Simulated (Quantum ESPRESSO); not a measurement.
## PbO: 7 runs along one coordinate

System: PbO (Pbcm, 8 atoms in the cell).
Method: Kohn-Sham DFT of a periodic cell, LDA, GBRV 1.5 LDA, no spin polarisation (Quantum ESPRESSO 7.5).

The 7 runs differ only in the geometry, by an even scaling of the cell at fixed fractional positions. The structure derives from an entry of the Crystallography Open Database.

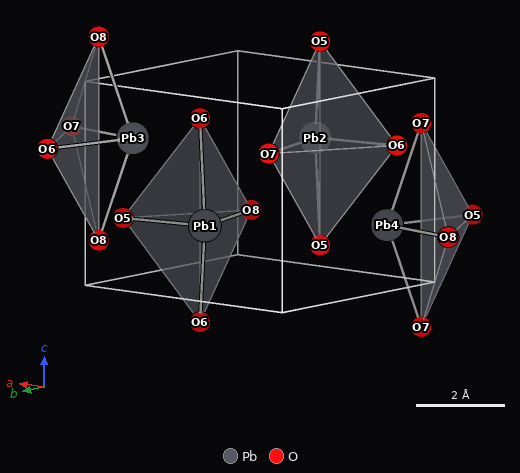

Figure 1. The structure of run 4 (polyhedral view of the cell of the calculation, seen at an oblique angle; polyhedra are completed across the faces of the cell; atoms are numbered from 1 in the order of the input). An atom can appear more than once, as a periodic image.

### Input of run 4
```
&CONTROL
  calculation = 'scf'
  prefix = 'pwscf'
  outdir = './tmp'
  pseudo_dir = './pseudo'
  tstress = .true.
  disk_io = 'nowf'
/
&SYSTEM
  ibrav = 0
  nat = 8
  ntyp = 2
  ecutwfc = 45
  ecutrho = 360
  nbnd = 52
  occupations = 'smearing'
  smearing = 'fd'
  degauss = 0.00367493
/
&ELECTRONS
  conv_thr = 1.6d-09
  electron_maxstep = 120
  mixing_beta = 0.5
/
ATOMIC_SPECIES
Pb   207.2000 pb_lda_v1.uspp.F.UPF
O     15.9990 o_lda_v1.2.uspp.F.UPF
CELL_PARAMETERS angstrom
   5.8760000000    0.0000000000    0.0000000000
   0.0000000000    5.4760000000    0.0000000000
   0.0000000000    0.0000000000    4.7430000000
ATOMIC_POSITIONS crystal
Pb     0.7690000000    0.5140000000    0.2500000000
Pb     0.2310000000    0.4860000000    0.7500000000
Pb     0.7690000000    0.9860000000    0.7500000000
Pb     0.2310000000    0.0140000000    0.2500000000
O      0.1320000000    0.5820000000    0.2500000000
O      0.8680000000    0.4180000000    0.7500000000
O      0.1320000000    0.9180000000    0.7500000000
O      0.8680000000    0.0820000000    0.2500000000
K_POINTS automatic
4 4 5 0 0 0
```

Command:
```bash
OMP_NUM_THREADS=1 mpirun -n 2 pw.x -nk 2 -in pw.in > pw.out
```

Run 3 differs from it as follows:
```diff
-   5.8760000000    0.0000000000    0.0000000000
-   0.0000000000    5.4760000000    0.0000000000
-   0.0000000000    0.0000000000    4.7430000000
+   5.8365625701    0.0000000000    0.0000000000
+   0.0000000000    5.4392472148    0.0000000000
+   0.0000000000    0.0000000000    4.7111668261
```

### Results, with one run withheld

```tsv
run	volume per atom (Å³)	free energy per atom, from the lowest run given (meV)	pressure (GPa)	gap on the mesh (eV)
1	17.932	0.00	0.54	2.09
2	18.314	0.83	−1.51	2.06
3	18.695	?	?	?
4	19.077	15.82	−4.95	1.99
5	19.458	29.00	−6.39	1.95
6	19.840	45.42	−7.67	1.91
7	20.222	64.70	−8.80	1.88
```

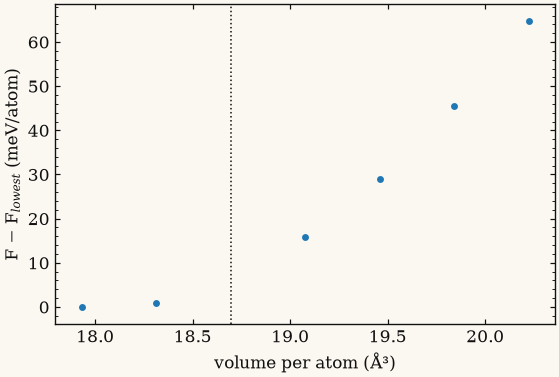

Figure 2. Free energy per atom of the runs given; the dotted line marks run 3.

Estimate the energy of run 3 from the others.

A cubic polynomial in V^(−2/3) (the Birch–Murnaghan form), fitted to the 6 runs given, misses them by at most 0.01 meV per atom. With x = V^(−2/3) − 0.13989 Å⁻², it reads F = 16.912 − 6327.4 x + 5.7434e+05 x² + 1.484e+06 x³ (meV per atom). At run 3 it gives 6.27 meV per atom, and the run itself gives 6.27. The slope of the fit gives a pressure −dF/dV of −3.18 GPa there, and the run prints −3.33 GPa. The two needn't agree exactly: the fit is approximate, and the printed stress carries an error of its own. The fit has its minimum at 18.058 Å³ per atom, where V d²F/dV² gives 99.6 GPa. Cell shape and fractional positions are held, so this is the stiffness under even scaling; the relaxed bulk modulus wasn't computed and can be far lower in a crystal of layers, chains or molecules like this one. The gap on the mesh goes, without turning, from 2.09 eV in run 1 to 1.88 eV in run 7; run 3 has 2.02 eV. These are gaps of this functional on this mesh, which can miss the band edges; they aren't the measured gap.

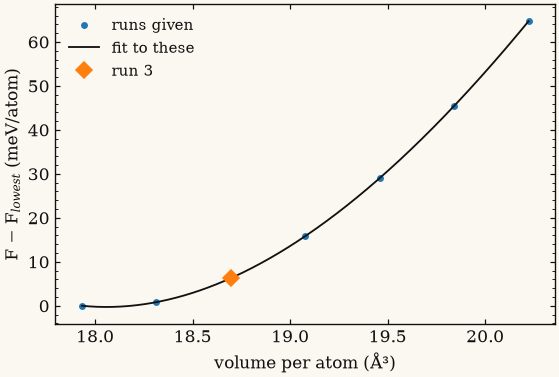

Figure 3. The fit and the withheld run.

### Some lines of the output (run 3)
```
[...]
     total energy              =    -785.29251957 Ry
     total energy              =    -785.29532512 Ry
     total energy              =    -785.29619357 Ry
     total energy              =    -785.29660217 Ry
     total energy              =    -785.29646485 Ry
     total energy              =    -785.29647614 Ry
     total energy              =    -785.29648481 Ry
     total energy              =    -785.29648649 Ry
     total energy              =    -785.29648648 Ry
     the Fermi energy is     9.5259 ev
!    total energy              =    -785.29648649 Ry
     The total energy is F=E-TS. E is the sum of the following terms:
     Computing stress (Cartesian axis) and pressure
          total   stress  (Ry/bohr**3)                   (kbar)     P=      -33.33
```

Notes on the run: negative rho. Spin–orbit coupling is left out, which matters for Pb.

Run times: 7 timed runs behind this (LDA single point; inputs of 8 atoms) needed 73 to 94 s of wall time each (median 82 s), on 2 MPI ranks of Intel Xeon 6975P-C (Granite Rapids). The hosts were shared, so the times are rough.
